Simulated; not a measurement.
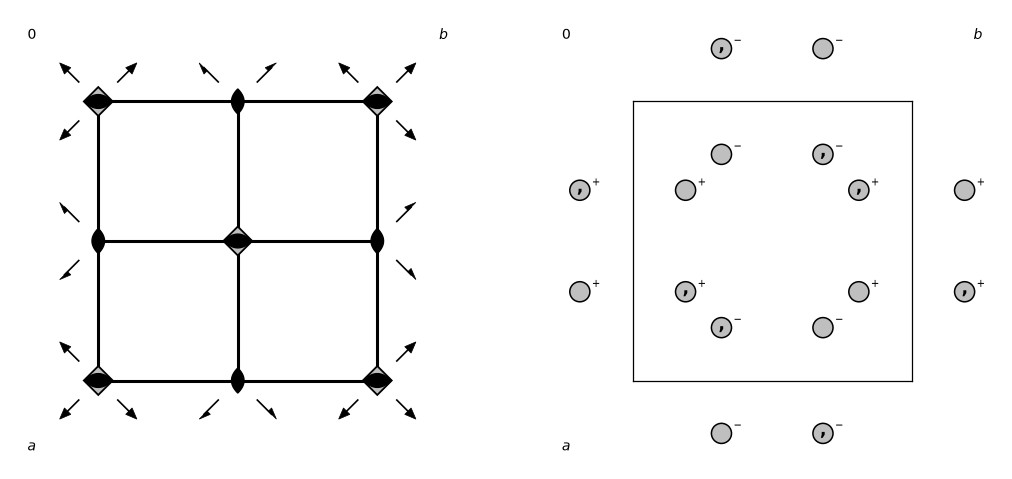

Symmetry elements (left) and general positions (right) of a space group, projected down c, computed from the operations of a computed or model structure of composition InGaAs2.

Graphical symbols as in the International Tables (origin upper left, heights as fractions; handed screw axes are marked by their printed symbols).

A circle is a general position, a comma marks the mirror image, + and − with a fraction give the height (along the projection axis: ½+ is ½ plus the coordinate, − is its negative), and a split circle stands for two positions above each other.

Q: Identify the space group.

A: P-4m2 (No. 115); primitive tetragonal, point group -42m, 8 general positions a cell.

Q: List the elements shown.

A: −4 axes along c at (0, 0; inversion point at height 0), (1/2, 1/2; inversion point at height 0); 2 axes along c at (0, 1/2), (1/2, 0); mirror planes normal to a, at x = 0, 1/2; mirror planes normal to b, at y = 0, 1/2; 2 axes along [1 1 0] at height 0; 2 axes along [−1 1 0] at height 0; 2₁ axes along [1 1 0] at height 0; 2₁ axes along [−1 1 0] at height 0. Heights repeat every half period; positions are (a, b) fractions, modulo 1.

Q: Write the general positions (in any order).

A: x, y, z; y, −x, −z; −x, −y, z; −y, x, −z; −x, y, z; −y, −x, −z; x, −y, z; y, x, −z

Cost: the PBEsol cell relaxation behind this (4 atoms in its input) took 69 s on 2 threads of Arm Neoverse V1, with a peak memory of 0.48 GiB. Launch command: `dft run input.yaml --threads 2 --pin off --max-ram 5120MiB --backend cpu --events-out ev --progress --plain --runs-dir out`. The host was shared, and the program was a development build.
